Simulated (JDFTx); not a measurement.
# Zr: 7 runs along one coordinate

System: Zr (Im-3m, 1 atom in the cell).
Method: Kohn-Sham DFT of a periodic cell, PBE, PseudoDojo-SR-PBE-0.5-standard, no spin polarisation (JDFTx 1.7.0 (patched build)).

The 7 runs differ only in the geometry, by an even scaling of the cell at fixed fractional positions. The structure derives from an entry of the Crystallography Open Database.

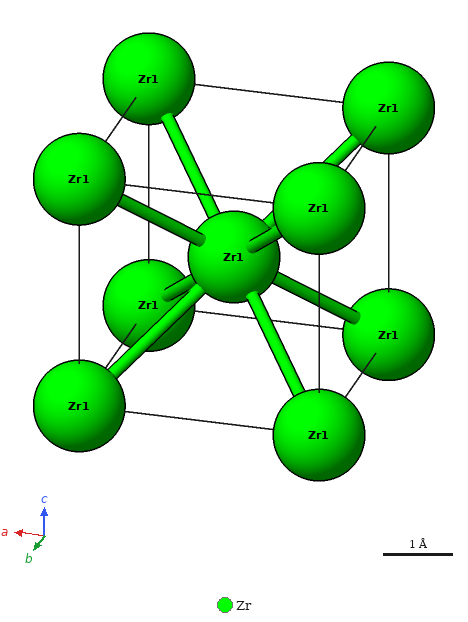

Figure 1. The structure of run 4 (ball-and-stick view of the cell 2 times as large as that of the calculation, set on its symmetry axes, seen at an oblique angle; atoms are numbered from 1 in the order of the input).

**Input of run 4**
```
lattice \
   -3.4204042856     3.4204042856     3.4204042856 \
    3.4204042856    -3.4204042856     3.4204042856 \
    3.4204042856     3.4204042856    -3.4204042856
coords-type Lattice
ion Zr     0.0000000000     0.0000000000     0.0000000000 1

ion-species pseudo/Zr.upf
elec-cutoff 33
elec-ex-corr gga-PBE
kpoint-folding 10 10 10
elec-smearing Fermi 0.0018374661
elec-n-bands 11
electronic-SCF nIterations 100 energyDiffThreshold 1e-09
electronic-minimize nIterations 30 energyDiffThreshold 1e-7
forces-output-coords Cartesian

dump-name run.$VAR
dump End Ecomponents EigStats BandEigs Kpoints Forces Stress
```

Command:
```bash
jdftx -c 1 -i Zr.in -o Zr.out
```

Run 3 differs from it as follows:
```diff
-   -3.4204042856     3.4204042856     3.4204042856 \
-    3.4204042856    -3.4204042856     3.4204042856 \
-    3.4204042856     3.4204042856    -3.4204042856
+   -3.3974478605     3.3974478605     3.3974478605 \
+    3.3974478605    -3.3974478605     3.3974478605 \
+    3.3974478605     3.3974478605    -3.3974478605
```

**Results, with one run withheld**

```csv
run,volume per atom (Å³),"free energy per atom, from the lowest run given (meV)",pressure (GPa)
1,22.296,2.56,1.80
2,22.770,0.00,−0.08
3,23.245,?,?
4,23.719,10.16,−3.31
5,24.193,22.00,−4.71
6,24.668,37.91,−6.06
7,25.142,57.63,−7.29
```

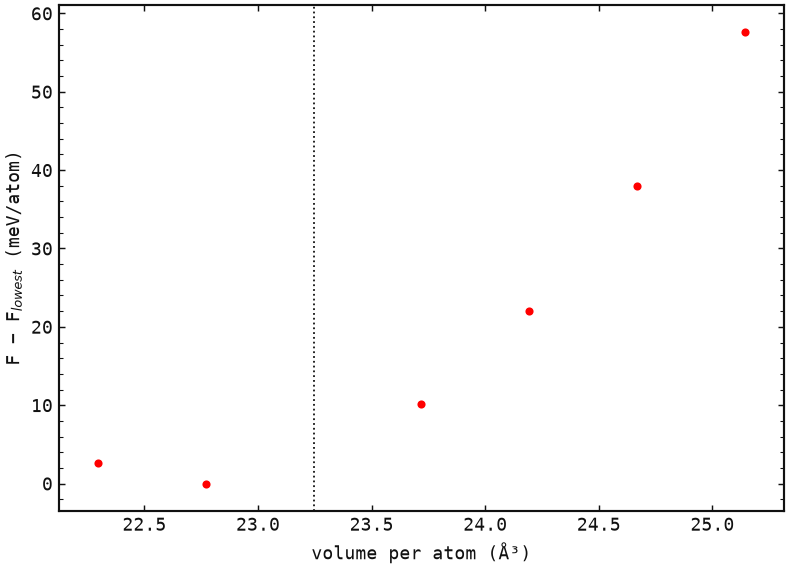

Figure 2. Free energy per atom of the runs given; the dotted line marks run 3.

Estimate the energy of run 3 from the others.

A cubic polynomial in V^(−2/3) (the Birch–Murnaghan form), fitted to the 6 runs given, misses them by at most 0.04 meV per atom. With x = V^(−2/3) − 0.12099 Å⁻², it reads F = 11.027 − 6280 x + 9.0938e+05 x² − 3.8609e+06 x³ (meV per atom). At run 3 it gives 2.69 meV per atom, and the run itself gives 2.70. The slope of the fit gives a pressure −dF/dV of −1.73 GPa there, and the run prints −1.76 GPa. The fit has its minimum at 22.758 Å³ per atom, where V d²F/dV² gives 84.3 GPa: the bulk modulus at this level, since symmetry fixes the shape and the positions.

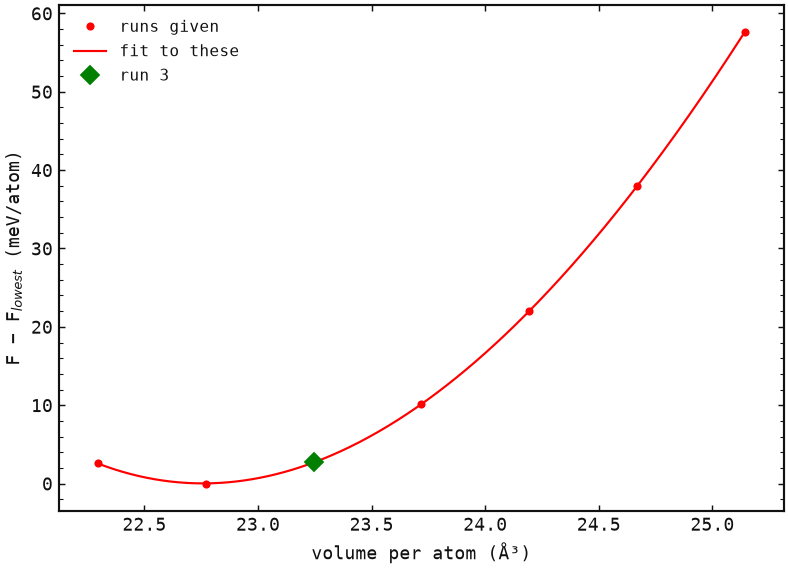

Figure 3. The fit and the withheld run.

**Some lines of the output (run 3)**
```
[...]
unit cell volume = 156.862
     Etot =      -47.3673337249022381
        F =      -47.3679144414573301
	HOMO-LUMO gap: +0.002859
	Optical gap  : +0.013681 at state 28 ( [ +0.100000 +0.500000 -0.400000 ] spin 0 )
```

Time and hardware: 7 timed runs behind this (PBE equation of state) needed 15 to 25 s of wall time each (median 16 s), on one thread of Arm Neoverse V2. The hosts were shared with other jobs, which can slow a run.
